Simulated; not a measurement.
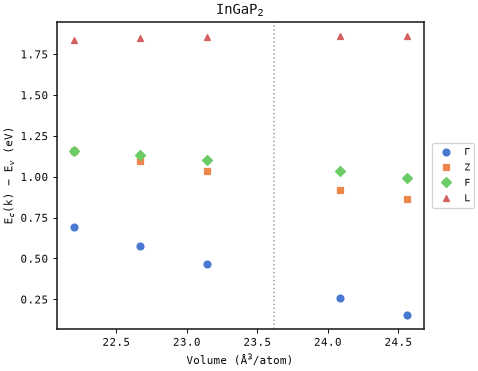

Lowest conduction level at each named k point, counted from the valence-band top at Γ. In reduced coordinates of the cell that was run, Z is (0.5, 0.5, 0.5), F is (0.5, 0.5, 0) and L is (0.5, 0, 0). One run is left out (dotted line).

System: InGaP2, space group R3m (No. 160), 4 atoms in the primitive cell. The cell is scaled at fixed shape and fractional positions. At 23.62 Å³/atom, a = 4.055 Å, c = 19.903 Å (hexagonal axes). Method: LDA, all-electron LAPW, no spin polarisation, no spin-orbit coupling, 8×8×8 k mesh, Fermi-Dirac smearing of 0.05 eV.

| volume | Γ (eV) | Z (eV) | F (eV) | L (eV) | pressure (GPa) |
| --- | --- | --- | --- | --- | --- |
| 22.20 Å³/atom | 0.69 | 1.16 | 1.16 | 1.83 | −0.2 |
| 22.67 Å³/atom | 0.58 | 1.09 | 1.13 | 1.85 | −1.8 |
| 23.14 Å³/atom | 0.47 | 1.03 | 1.10 | 1.85 | −3.1 |
| 24.09 Å³/atom | 0.26 | 0.92 | 1.03 | 1.86 | −5.5 |
| 24.56 Å³/atom | 0.16 | 0.86 | 0.99 | 1.86 | −6.4 |

Q: What does the missing run, at 23.62 Å³/atom, give?

A: Fits through the other points against the logarithm of the volume give 0.36 eV at Γ, 0.98 eV at Z, 1.06 eV at F and 1.85 eV at L (straight lines). The run itself gives 0.36, 0.97, 1.07 and 1.86 eV, within 0.01 eV of the estimates.

Q: What are the deformation potentials dE/d ln V?

A: Straight lines against ln V have slopes of −5.3 eV at Γ, −2.9 eV at Z, −1.6 eV at F and +0.2 eV at L.

Q: Which of these conduction levels is lowest, and does that change?

A: The lowest is the one at Γ, over the whole range, so among these points the gap stays direct.

Spin-orbit coupling is left out, which matters for In. LDA, GGA and most meta-GGA functionals understate gaps. The cell comes from a database of computed structures, and whether it is the stable form of this composition wasn't checked.

Time and hardware: 6 timed runs behind this (LDA single point; inputs of 4 atoms) took 38 to 40 s of wall time each (median 39 s), on 2 threads of Arm Neoverse V2. Launch command: `dft run input.yaml --threads 2 --pin off --max-ram 8192MiB --backend cpu --events-out ev --progress --plain --runs-dir out`. The hosts were shared, and the program was a development build.
